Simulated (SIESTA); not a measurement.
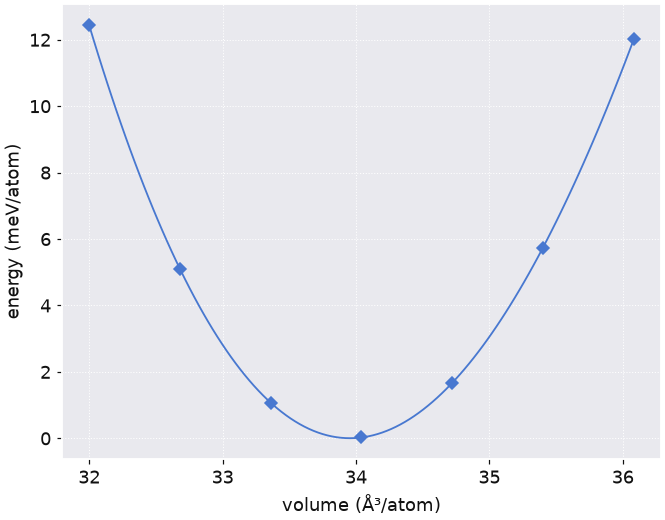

The figure shows the energy against volume for MgI₂, space group P-3m1 (No. 164).

Cell as given: a = 4.140 Å, b = 4.140 Å, c = 6.880 Å, α = 90.00°, β = 90.00°, γ = 120.00°; 3 atoms.

How it was computed, with SIESTA 5.4.2: DFT in numerical atomic orbitals with pseudopotentials, no spin polarisation; energies at scaled volumes of the given cell, shape and fractions fixed, counted from the fit's minimum, third-order Birch-Murnaghan fit. Level: PBEsol.

```
         setting                                                                     value
          k mesh                                                                     8×8×4
     occupations                                                               Fermi–Dirac
  smearing width                                                                   0.05 eV
      potentials  PseudoDojo 0.4 standard, converted to PSML, two zetas on semicore shells
program settings                                             basis DZP, mesh cutoff 800 Ry
```

This calculation gives: equilibrium volume 33.95 Å³/atom and bulk modulus 32.0 GPa.

Now the level changes from PBEsol to LDA. What happens?

The equilibrium volume falls from 33.95 to 32.74 Å³/atom (−3.6 %) and the bulk modulus rises from 32.0 to 35.6 GPa (+11 %).

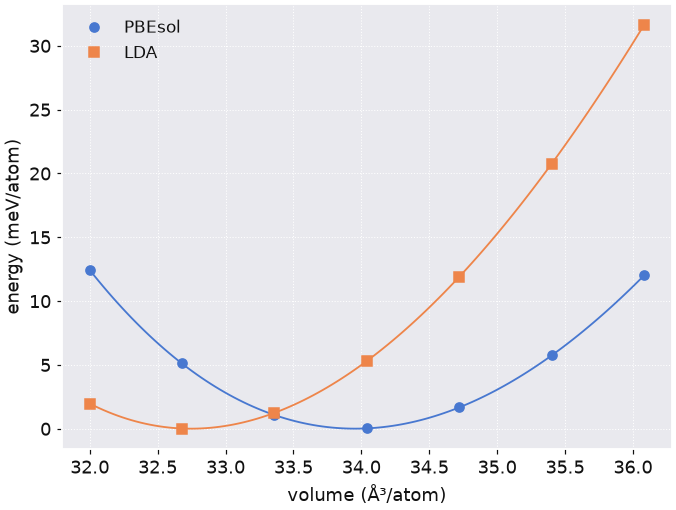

The two results together.

For both, limits of the calculation: mulliken charges of long orbitals; the atomic fractions, and in a volume scan the shape, are frozen while scaling, which makes layered, chain and framework solids too stiff.

V0 and the bulk modulus come from third-order Birch–Murnaghan fits.

Wall times with 3 atoms in the input: LDA single point (7 runs), 23 to 26 s each; PBEsol single point (7 runs), 24 to 27 s each; LDA equation of state, 2.9 min; PBEsol equation of state, 2.9 min. They ran on one thread of Arm Neoverse V1 or Arm Neoverse V2. The times give a sense of scale, and aren't a controlled comparison. The hosts were shared with other jobs, which can slow a run.
